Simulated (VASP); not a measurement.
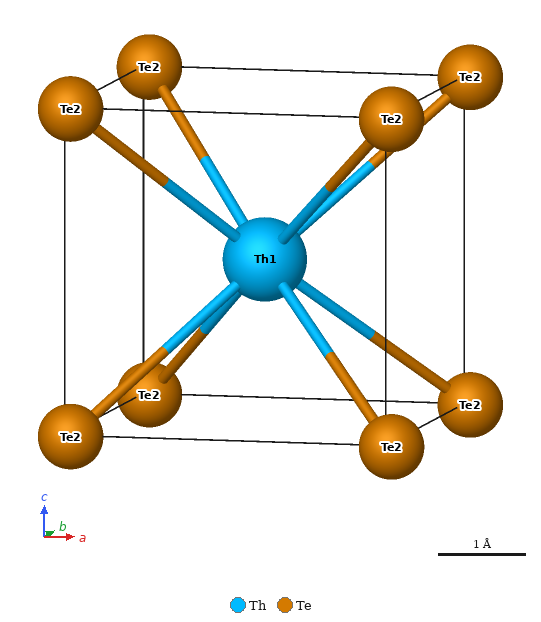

Figure 1. The structure (ball-and-stick view of the cell of the calculation, seen slightly off an axis; atoms are numbered from 1 in the order of the input). Near neighbours in the crystal (not all of them lie inside the picture): Th has 8 Te at 3.22 to 3.43 Å; Te has 8 Th at 3.22 to 3.43 Å.

ThTe: single-point calculation

System: ThTe (P1, 2 atoms in the cell).
Method: Kohn-Sham DFT of a periodic cell, r2SCAN, VASP PAW PBE potentials, recommended, no spin polarisation (VASP 6.6.1).

The structure derives from an entry of the Crystallography Open Database. It belongs to a series of runs on one base structure; here: grid = ENCUT=250 k=7x7x7 ISMEAR=0 SIGMA=0.05 PREC=Accurate EDIFF=1e-06 LREAL=False ADDGRID=False LASPH=True; atoms moved at random by about 0.1 A.

OSZICAR
```
N       E                     dE             d eps       ncg     rms          rms(c)
DAV:   1     0.624387895971E+01    0.62439E+01   -0.50425E+03  4488   0.698E+02
DAV:   2    -0.939766450445E+02   -0.10022E+03   -0.98124E+02  5284   0.228E+02
DAV:   3    -0.104997069035E+03   -0.11020E+02   -0.10613E+02  6892   0.687E+01
DAV:   4    -0.105566194872E+03   -0.56913E+00   -0.56740E+00  7661   0.140E+01
DAV:   5    -0.105575509122E+03   -0.93143E-02   -0.93121E-02  6540   0.152E+00    0.238E+01
DAV:   6    -0.101307349356E+03    0.42682E+01   -0.18269E+00  5333   0.867E+00    0.180E+01
DAV:   7    -0.100921770491E+03    0.38558E+00   -0.53408E+00  6366   0.168E+01    0.299E+00
DAV:   8    -0.102070578609E+03   -0.11488E+01   -0.65663E+00  6377   0.181E+01    0.566E+00
DAV:   9    -0.101259080385E+03    0.81150E+00   -0.65786E-01  5653   0.581E+00    0.245E+00
DAV:  10    -0.101289703101E+03   -0.30623E-01   -0.77285E-02  6686   0.219E+00    0.113E+00
DAV:  11    -0.101307886324E+03   -0.18183E-01   -0.22010E-02  6233   0.118E+00    0.613E-01
DAV:  12    -0.101310784646E+03   -0.28983E-02   -0.16077E-02  6920   0.968E-01    0.182E-01
DAV:  13    -0.101311373202E+03   -0.58856E-03   -0.24521E-03  6150   0.411E-01    0.254E-01
DAV:  14    -0.101311761619E+03   -0.38842E-03   -0.12333E-03  6052   0.273E-01    0.185E-01
DAV:  15    -0.101311871332E+03   -0.10971E-03   -0.43196E-04  6229   0.164E-01    0.414E-02
DAV:  16    -0.101311843461E+03    0.27871E-04   -0.75221E-05  7225   0.635E-02    0.994E-03
DAV:  17    -0.101311837355E+03    0.61055E-05   -0.27603E-05  7385   0.414E-02    0.933E-03
DAV:  18    -0.101311864532E+03   -0.27177E-04   -0.10857E-05  7082   0.233E-02    0.129E-02
DAV:  19    -0.101311876386E+03   -0.11854E-04   -0.11397E-05  6127   0.301E-02    0.210E-02
DAV:  20    -0.101311876751E+03   -0.36543E-06   -0.57763E-07  3826   0.658E-03
   1 F= -.10131188E+03 E0= -.10131061E+03  d E =-.252717E-02
```

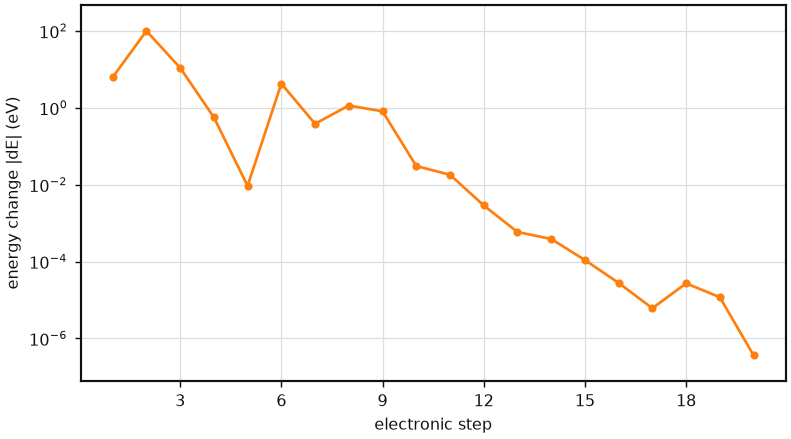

Figure 2. Convergence of the self-consistent field: energy change |dE| against the electronic step. It takes 20 electronic steps. The density is held fixed in the first few steps, and dE rises again when its update begins.

Parts of OUTCAR
```
PREC = Accurate
   ENCUT = 250
   EDIFF = 1E-6
   ISMEAR = 0
   LREAL = F
   LASPH = T
   NELM = 100
   ISIF = 2
   METAGGA = R2SCAN

 Found    172 irreducible k-points:

 Following reciprocal coordinates:
            Coordinates               Weight
  0.000000  0.000000  0.000000      1.000000
  0.142857  0.000000  0.000000      2.000000
  0.000000  0.142857  0.000000      2.000000
  0.000000  0.000000  0.142857      2.000000
  0.285714  0.000000  0.000000      2.000000
  0.000000  0.285714  0.000000      2.000000
   k-points           NKPTS =    172   k-points in BZ     NKDIM =    172   number of bands    NBANDS=     13
   number of dos      NEDOS =    301   number of ions     NIONS =      2
   total plane-waves  NPLWV =   8000
   dimension x,y,z NGX =    20 NGY =   20 NGZ =   20
   dimension x,y,z NGXF=    40 NGYF=   40 NGZF=   40
   ions per type =               1   1
   NGX,Y,Z   is equivalent  to a cutoff of   8.66,  8.66,  8.66 a.u.
   NGXF,Y,Z  is equivalent  to a cutoff of  17.33, 17.33, 17.33 a.u.
 SYSTEM =  unknown system
   PREC   = accura    normal or accurate (medium, high low for compatibility)
   ISTART =      0    job   : 0-new  1-cont  2-samecut
   ICHARG =      2    charge: 1-file 2-atom 10-const
   ISPIN  =      1    spin polarized calculation?
   LNONCOLLINEAR =      F non collinear calculations
   LSORBIT =      F    spin-orbit coupling
   LASPH  =      T    aspherical Exc in radial PAW
   ENCUT  =  250.0 eV  18.37 Ry    4.29 a.u.   4.95  4.95  4.95*2*pi/ulx,y,z
   NELM   =    100;   NELMIN=  2; NELMDL= -5     # of ELM steps
   EDIFF  = 0.1E-05   stopping-criterion for ELM
   LREAL  =      F    real-space projection
   EDIFFG = 0.1E-04   stopping-criterion for IOM
   NSW    =      0    number of steps for IOM
   IBRION =     -1    ionic relax: 0-MD 1-quasi-New 2-CG
   NFREE  =      0    steps in history (QN), initial steepest desc. (CG)
   ISIF   =      2    stress and relaxation
   ISYM   =      2    0-nonsym 1-usesym 2-fastsym
   POTIM  = 0.5000    time-step for ionic-motion
   TEBEG  =    0.0;   TEEND  =   0.0 temperature during run
   PSTRESS=    0.0 pullay stress
   NELECT =      18.0000    total number of electrons
   NUPDOWN=      -1.0000    fix difference up-down
   EMIN   =  10.00;   EMAX   =-10.00  energy-range for DOS
   EFERMI =   0.00;   METHOD = LEGACY
   ISMEAR =     0;   SIGMA  =   0.05  broadening in eV -4-tet -1-fermi 0-gaus
   EFERMI_NEDOS =   21; number of points for ismear=-14 and -15
   IALGO  =     38    algorithm
   IMIX   =      4    mixing-type and parameters
     AMIX     =   0.40;   BMIX     =  1.00
     AMIX_MAG =   1.60;   BMIX_MAG =  1.00
  volume/ion in A,a.u.               =      28.27       190.76
  Fermi-wavevector in a.u.,A,eV,Ry     =   1.117877  2.112481 17.002507  1.249649
  Thomas-Fermi vector in A             =   2.254503
   LORBIT       =      0    0 simple, 1 ext, 2 COOP (PROOUT), +10 PAW based schemes
   METAGGA = R2SCAN    functional components
   LHFCALC =     F    Hartree Fock is set to
   AEXX    =    0.0000 exact exchange contribution
   IVDW    =     0    specifies the selected vdW correction
   LEPSILON=     F    determine dielectric tensor
   LRPA    =     F    only Hartree local field effects (RPA)
 non-spin polarized calculation
 Gauss-broadening in eV      SIGMA  =   0.05
  energy-cutoff  :      250.00
  volume of cell :       56.53
 maximum number of plane-waves:       517
   NGX =  9   NGY =  9   NGZ =  9

 number of electron      17.9999996 magnetization

 Free energy of the ion-electron system (eV)
  ---------------------------------------------------
  ext. energy  EPLUGINS =         0.00000000
  ---------------------------------------------------
  free energy    TOTEN  =      -101.31187675 eV

  energy without entropy =     -101.30934958  energy(sigma->0) =     -101.31061317

 E-fermi :   9.7157     XC(G=0): -11.4530     alpha+bet :-14.8982

 val. band max:        9.5930602709   @ k =   0.2857   0.0000   0.0000
 cond. band min:       9.7519002346   @ k =   0.1429   0.2857   0.1429
 fundamental gap:      0.1588399637
 Fermi energy:         9.7157087380

 k-point     1 :       0.0000    0.0000    0.0000
  band No.  band energies     occupation
      1     -31.9590      2.00000
      2      -9.1594      2.00000
      3      -9.1522      2.00000
      4      -9.1510      2.00000
      5      -4.2479      2.00000
      6       6.8857      2.00000
      7       6.9937      2.00000
      8       7.2325      2.00000
      9       7.4528      2.00000
     10       7.5743      2.00000
     11      11.0940      0.00000
     12      11.0948      0.00000
     13      11.1016      0.00000

 k-point     2 :       0.1429    0.0000    0.0000
  band No.  band energies     occupation
      1     -31.9517      2.00000
      2      -9.3842      2.00000
      3      -9.1344      2.00000
      4      -9.1320      2.00000
      5      -3.9480      2.00000
      6       5.7191      2.00000
      7       6.9513      2.00000
      8       7.0573      2.00000
      9       7.4516      2.00000
     10       8.2396      2.00000
     11      10.9435      0.00000
     12      11.0567      0.00000
     13      11.0587      0.00000

 k-point     3 :       0.0000    0.1429    0.0000
  band No.  band energies     occupation
      1     -31.9517      2.00000
      2      -9.3842      2.00000
      3      -9.1351      2.00000
      4      -9.1317      2.00000
      5      -3.9472      2.00000
      6       5.7273      2.00000
      7       6.9048      2.00000
      8       7.0555      2.00000
      9       7.5038      2.00000
     10       8.2281      2.00000
     11      10.9414      0.00000
     12      11.0565      0.00000
     13      11.0604      0.00000

 k-point     4 :       0.0000    0.0000    0.1429
  band No.  band energies     occupation
      1     -31.9517      2.00000
      2      -9.3842      2.00000
      3      -9.1361      2.00000
      4      -9.1310      2.00000
      5      -3.9466      2.00000
      6       5.7326      2.00000
      7       6.8786      2.00000
      8       7.0541      2.00000
      9       7.5344      2.00000
     10       8.2201      2.00000
     11      10.9401      0.00000
     12      11.0571      0.00000
     13      11.0608      0.00000

 k-point     5 :       0.2857    0.0000    0.0000
  band No.  band energies     occupation
      1     -31.9353      2.00000
      2      -9.8340      2.00000
      3      -9.0885      2.00000
      4      -9.0864      2.00000
      5      -3.2662      2.00000
      6       3.9722      2.00000
      7       6.6650      2.00000
      8       6.6772      2.00000
      9       7.7029      2.00000
     10       9.5931      1.99948
     11      10.5183      0.00000
     12      11.0429      0.00000
     13      11.0447      0.00000

 k-point     6 :       0.0000    0.2857    0.0000
  band No.  band energies     occupation
      1     -31.9353      2.00000
      2      -9.8348      2.00000
      3      -9.0890      2.00000
      4      -9.0861      2.00000
      5      -3.2637      2.00000
      6       3.9729      2.00000
      7       6.6568      2.00000
      8       6.6736      2.00000
      9       7.7171      2.00000
     10       9.5878      1.99970
     11      10.5156      0.00000
     12      11.0432      0.00000
     13      11.0458      0.00000

 [... further k-points ...]

------------------------ aborting loop because EDIFF is reached ----------------------------------------

  FORCE on cell =-STRESS in cart. coord.  units (eV):
  Direction    XX          YY          ZZ          XY          YZ          ZX
  --------------------------------------------------------------------------------------
  -------------------------------------------------------------------------------------
  Total        0.7221407      0.7375577      0.7473015     -0.1183548     -0.0565084      0.0773199
  in kB       20.4652713     20.9021839     21.1783213     -3.3541436     -1.6014320      2.1912249
  external PRESSURE =      20.8485922 kB  Pullay stress =       0.0000000 kB

 VOLUME and BASIS-vectors are now :
 -----------------------------------------------------------------------------
  energy-cutoff  :      250.00
  volume of cell :       56.53
      direct lattice vectors                 reciprocal lattice vectors
     3.838000000  0.000000000  0.000000000     0.260552371  0.000000000  0.000000000
     0.000000000  3.838000000  0.000000000     0.000000000  0.260552371  0.000000000
     0.000000000  0.000000000  3.838000000     0.000000000  0.000000000  0.260552371

 POSITION                                       TOTAL-FORCE (eV/Angst)
 -----------------------------------------------------------------------------------
      1.90903      1.97313      1.86809         0.361600     -0.265504      0.173683
      0.07234      3.83235      3.82594        -0.361600      0.265504     -0.173683
 -----------------------------------------------------------------------------------
    total drift:                               -0.000422     -0.000025     -0.000035

  FREE ENERGIE OF THE ION-ELECTRON SYSTEM (eV)
  ---------------------------------------------------
  free  energy   TOTEN  =      -101.3118767512 eV

  energy  without entropy=     -101.3093495817  energy(sigma->0) =     -101.31061317
```

CONTCAR
```
ThTe
   1.00000000000000
     3.8380000000000001    0.0000000000000000    0.0000000000000000
     0.0000000000000000    3.8380000000000001    0.0000000000000000
     0.0000000000000000    0.0000000000000000    3.8380000000000001
  Th              Te
     1     1
Direct
     0.4974020000000010    0.5141050000000007    0.4867350000000030
     0.0188479999999984    0.9985289999999978    0.9968580000000031

  0.00000000E+00  0.00000000E+00  0.00000000E+00
  0.00000000E+00  0.00000000E+00  0.00000000E+00
```

The run was set up as follows.

INCAR
```
PREC = Accurate
ENCUT = 250
EDIFF = 1E-6
ISMEAR = 0
SIGMA = 0.05
LREAL = F
LASPH = T
NELM = 100
ALGO = Normal
ISIF = 2
LWAVE = F
LCHARG = F
METAGGA = R2SCAN
LMIXTAU = T
ADDGRID = F
```

KPOINTS
```
regular mesh
0
Gamma
  7 7 7
```

POSCAR
```
ThTe
1.0
    3.8380000000      0.0000000000      0.0000000000
    0.0000000000      3.8380000000      0.0000000000
    0.0000000000      0.0000000000      3.8380000000
Th Te
1 1
Direct
    0.4974020000      0.5141050000      0.4867350000
    0.0188480000     -0.0014710000     -0.0031420000
```

Run as:
```bash
cat potpaw_PBE.64/Th/POTCAR potpaw_PBE.64/Te/POTCAR > POTCAR
mpirun -np 1 vasp_std > vasp.out
```

Results in brief

```json
{"quantity": "outcome", "value": "converged"}
{"quantity": "space group (tolerance 0.01 Å)", "value": "P1 (1)"}
{"quantity": "electrons treated", "value": "18"}
{"quantity": "free energy", "value": "−101.3119 eV"}
{"quantity": "Fermi energy", "value": "9.716 eV"}
{"quantity": "gap on the k-point mesh", "value": "none (metallic)"}
{"quantity": "pressure", "value": "2.08 GPa"}
{"quantity": "largest force (length of the vector)", "value": "0.481 eV/Å"}
{"quantity": "hardware", "value": "1 thread of Intel Xeon (Granite Rapids), 64 GiB of memory available, shared host"}
{"quantity": "wall time", "value": "82 s"}
{"quantity": "peak memory", "value": "0.18 GiB"}
```

Remarks

Settings noted for this run: grid = ENCUT=250 k=7x7x7 ISMEAR=0 SIGMA=0.05 PREC=Accurate EDIFF=1e-06 LREAL=False ADDGRID=False LASPH=True; atoms moved at random by about 0.1 A. The settings depart from the standard set-up of this series, which can bear on the numbers. Spin–orbit coupling is left out, which matters for Th.
